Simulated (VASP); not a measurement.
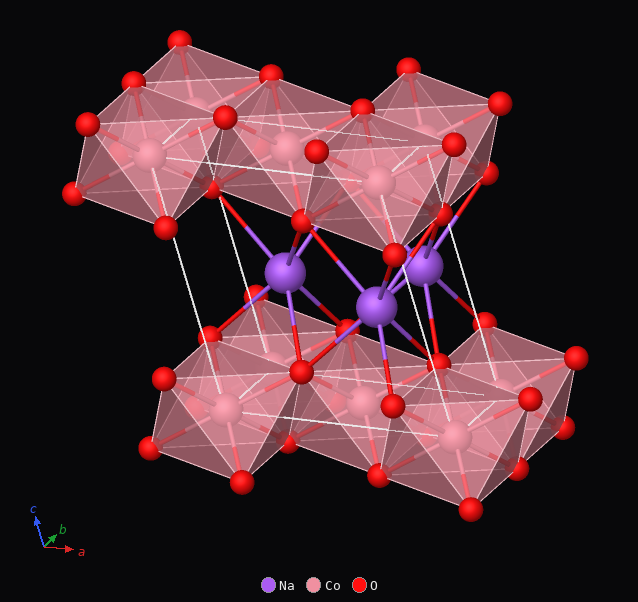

The crystal in a polyhedral representation, seen from a general direction. One conventional unit cell is framed, with atoms on its boundary repeated. Some neighbours outside the box are added.

NaCoO2, space group Cm (No. 8), a = 4.96 Å, b = 2.73 Å, c = 5.54 Å, α = 90.00°, β = 107.37°, γ = 90.00°.

Theory: DFT, PBE, plane waves, PAW in VASP. Numerical settings: plane waves up to 520 eV, k-points about 0.27 Å⁻¹ apart, Fermi-Dirac smearing of 0.02 eV.

Classify it as metallic or gapped, with the value.

Answer. A semiconductor at this level, with a gap of 0.97 eV, indirect; the smallest direct gap is 1.02 eV.

Give the pressure and its sign.

Answer. The computed pressure is 15.4 GPa (compressed: it would expand). The stress isn't hydrostatic: its largest component is 23.9 GPa in size.

Source of the structure: a structure listed in the Materials Project. The cell was then strained or its atoms displaced on purpose. A calculation with VASP used it as input.

At this level of theory the run's own cell isn't at rest (compressed, at 15 GPa), so its distances can differ from those at equilibrium, the more so the softer the solid.

The PBE single point behind this (4 atoms in its input) took 10 min of wall time on one MPI rank of Intel Xeon Platinum 8488C. The command was `mpirun -np 1 vasp_std`. The host was shared, so the time is rough.
